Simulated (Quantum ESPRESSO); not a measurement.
## A series of single points on ZrO2

System: ZrO2 (Fm-3m, 3 atoms in the cell).
Method: Kohn-Sham DFT of a periodic cell, rev-vdW-DF2, PseudoDojo 0.4.1 SR PBE standard, no spin polarisation (Quantum ESPRESSO 7.5).

The 7 runs differ only in the geometry, by an even scaling of the cell at fixed fractional positions. The structure derives from a Materials Project entry.

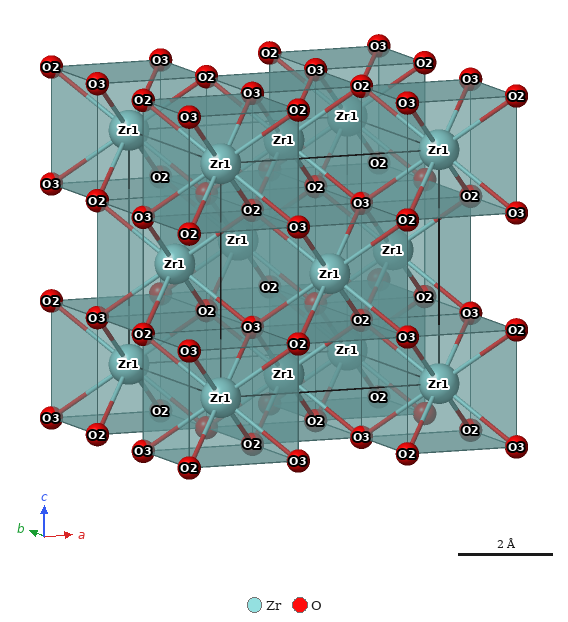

Figure 1. The structure of run 4 (polyhedral view of the cell 4 times as large as that of the calculation, set on its symmetry axes, seen slightly off an axis; polyhedra are completed across the faces of the cell; atoms are numbered from 1 in the order of the input).

### Input of run 4
```
&CONTROL
  calculation = 'scf'
  prefix = 'pwscf'
  outdir = './tmp'
  pseudo_dir = './pseudo'
  tprnfor = .true.
  tstress = .true.
  disk_io = 'nowf'
/
&SYSTEM
  ibrav = 0
  nat = 3
  ntyp = 2
  ecutwfc = 84
  nbnd = 19
  input_dft = 'vdw-df2-b86r'
  occupations = 'smearing'
  smearing = 'fd'
  degauss = 0.00367493
/
&ELECTRONS
  conv_thr = 6d-10
  electron_maxstep = 120
  mixing_beta = 0.5
/
ATOMIC_SPECIES
Zr    91.2240 Zr.upf
O     15.9990 O.upf
CELL_PARAMETERS angstrom
   0.0000000000    2.5450727058    2.5450727058
   2.5450727058    0.0000000000    2.5450727058
   2.5450727058    2.5450727058    0.0000000000
ATOMIC_POSITIONS crystal
Zr     0.0000000000    0.0000000000    0.0000000000
O      0.7500000000    0.7500000000    0.7500000000
O      0.2500000000    0.2500000000    0.2500000000
K_POINTS automatic
9 9 9 0 0 0
```

Command:
```bash
OMP_NUM_THREADS=1 pw.x -in pw.in > pw.out
```

Run 2 differs from it as follows:
```diff
-   0.0000000000    2.5450727058    2.5450727058
-   2.5450727058    0.0000000000    2.5450727058
-   2.5450727058    2.5450727058    0.0000000000
+   0.0000000000    2.5106756148    2.5106756148
+   2.5106756148    0.0000000000    2.5106756148
+   2.5106756148    2.5106756148    0.0000000000
```

### Results, with one run withheld

| run | volume per atom (Å³) | free energy per atom, from the lowest run given (meV) | pressure (GPa) | gap on the mesh (eV) |
| --- | --- | --- | --- | --- |
| 1 | 10.331 | 36.09 | 17.89 | 3.56 |
| 2 | 10.551 | ? | ? | ? |
| 3 | 10.770 | 4.22 | 5.69 | 3.44 |
| 4 | 10.990 | 0.00 | 0.47 | 3.38 |
| 5 | 11.210 | 2.57 | −4.23 | 3.33 |
| 6 | 11.430 | 11.26 | −8.46 | 3.27 |
| 7 | 11.650 | 25.45 | −12.27 | 3.21 |

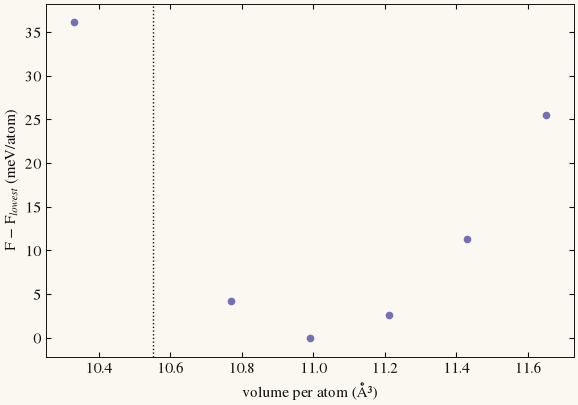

Figure 2. Free energy per atom of the runs given; the dotted line marks run 2.

What should run 2 give?

A cubic polynomial in V^(−2/3) (the Birch–Murnaghan form), fitted to the 6 runs given, misses them by under 0.01 meV per atom. With x = V^(−2/3) − 0.20158 Å⁻², it reads F = 0.051248 − 409.35 x + 4.6346e+05 x² + 3.5389e+05 x³ (meV per atom). At run 2 it gives 15.93 meV per atom, and the run itself gives 15.98. The slope of the fit gives a pressure −dF/dV of 11.51 GPa there, and the run prints 11.47 GPa. The fit has its minimum at 11.013 Å³ per atom, where V d²F/dV² gives 245 GPa: the bulk modulus at this level, since symmetry fixes the shape and the positions. The gap on the mesh goes, without turning, from 3.56 eV in run 1 to 3.21 eV in run 7; run 2 has 3.50 eV. These are gaps of this functional on this mesh, which can miss the band edges; they aren't the measured gap.

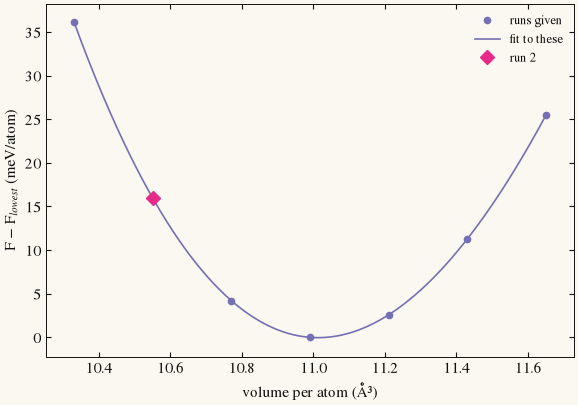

Figure 3. The fit and the withheld run.

### Some lines of the output (run 2)
```
[...]
     total energy              =    -167.59471369 Ry
     total energy              =    -167.88263382 Ry
     total energy              =    -167.95918475 Ry
     total energy              =    -167.96162791 Ry
     total energy              =    -167.96169228 Ry
     total energy              =    -167.96173319 Ry
     total energy              =    -167.96172874 Ry
     total energy              =    -167.96173054 Ry
     total energy              =    -167.96173055 Ry
     the Fermi energy is    15.1377 ev
!    total energy              =    -167.96173055 Ry
     The total energy is F=E-TS. E is the sum of the following terms:
     Computing stress (Cartesian axis) and pressure
          total   stress  (Ry/bohr**3)                   (kbar)     P=      114.66
```

Notes: The record of the run, not the program, notes: potentials made for another functional. Points of doubt noted for this run: potentials made for another functional.

Time and hardware: 7 timed runs behind this (rev-vdW-DF2 single point; inputs of 3 atoms) needed 90 s to 1.8 min of wall time each (median 91 s), on one thread of Arm Neoverse V1. The hosts were shared with other jobs, which can slow a run.
